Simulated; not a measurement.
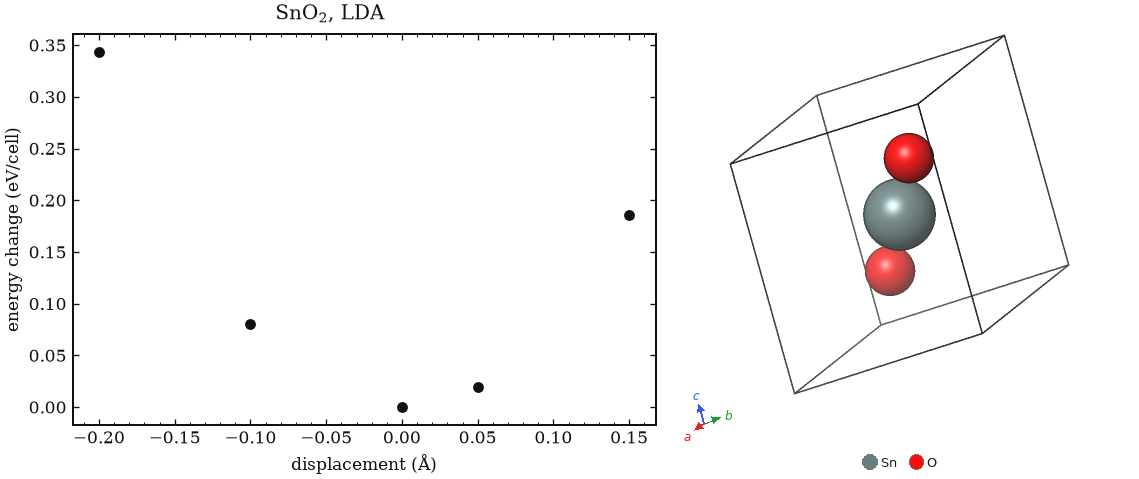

The figure shows the energy change against displacement for SnO₂, space group R-3m (No. 166). The cell is drawn beside the plot.

Structure:
```yaml
crystal:
  lattice:
    - [1.60392, 0.92602, 4.08138]
    - [-1.60392, 0.92602, 4.08138]
    - [0.00000, -1.85204, 4.08138]
  atoms:
    - { symbol: Sn, position: [0.50000, 0.50000, 0.50000] }
    - { symbol: O, position: [0.24519, 0.24519, 0.24519] }
    - { symbol: O, position: [0.75481, 0.75481, 0.75481] }
```

Computed with an electronic-structure code: all atoms of one element of a crystal moved along a line, all else fixed, by plane-wave density functional theory with PAW datasets, free energies less that of the undisturbed cell, pressure positive in compression; scalar-relativistic. Level: LDA, no spin polarisation.

- wave cutoff: 420 eV
- k mesh: 12×12×12
- occupations: Gaussian
- smearing width: 0.05 eV
- k shift: (0, 0, 0) (mesh steps)
- start: relaxed
- moved element: Sn
- direction: (0.5774, 0.5774, 0.5774) (Cartesian unit vector)

From this curve and the settings, what does the calculation give for the force along the direction (sum over moved atoms), pressure and gap on the k mesh at the same points?

The force along the direction (sum over moved atoms) falls from 3.73 eV/Å at displacement −0.20 Å to −2.60 eV/Å at 0.15 Å, and changes sign near 0.00 Å. The pressure goes from 4.418 GPa at displacement −0.20 Å to 2.419 GPa at 0.15 Å, not monotonically, with a low of −0.007 GPa at 0.00 Å. The gap on the k mesh stays open and runs from 1.483 eV at displacement −0.20 Å to 1.513 eV at 0.15 Å, with its largest value, 1.555 eV, at 0.00 Å.

```json
{"displacement (Å)": "-0.20", "force along the direction (sum over moved atoms) (eV/Å)": "3.73", "pressure (GPa)": "4.418", "gap on the k mesh (eV)": "1.483"}
{"displacement (Å)": "-0.10", "force along the direction (sum over moved atoms) (eV/Å)": "1.64", "pressure (GPa)": "1.051", "gap on the k mesh (eV)": "1.536"}
{"displacement (Å)": "0.00", "force along the direction (sum over moved atoms) (eV/Å)": "0.00", "pressure (GPa)": "-0.007", "gap on the k mesh (eV)": "1.555"}
{"displacement (Å)": "0.05", "force along the direction (sum over moved atoms) (eV/Å)": "-0.79", "pressure (GPa)": "0.254", "gap on the k mesh (eV)": "1.550"}
{"displacement (Å)": "0.15", "force along the direction (sum over moved atoms) (eV/Å)": "-2.60", "pressure (GPa)": "2.419", "gap on the k mesh (eV)": "1.513"}
```

Time and hardware: 5 of the runs behind this (LDA single point; inputs of 3 atoms) took 7.1 to 48 s of wall time each (median 47 s), on one thread of Arm Neoverse V2. Launch command: `dft run input.yaml --threads 1 --pin off --max-ram 2560MiB --backend cpu --events-out ev --progress --plain --runs-dir out`. The hosts were shared, so the times are rough. The program was a development build.
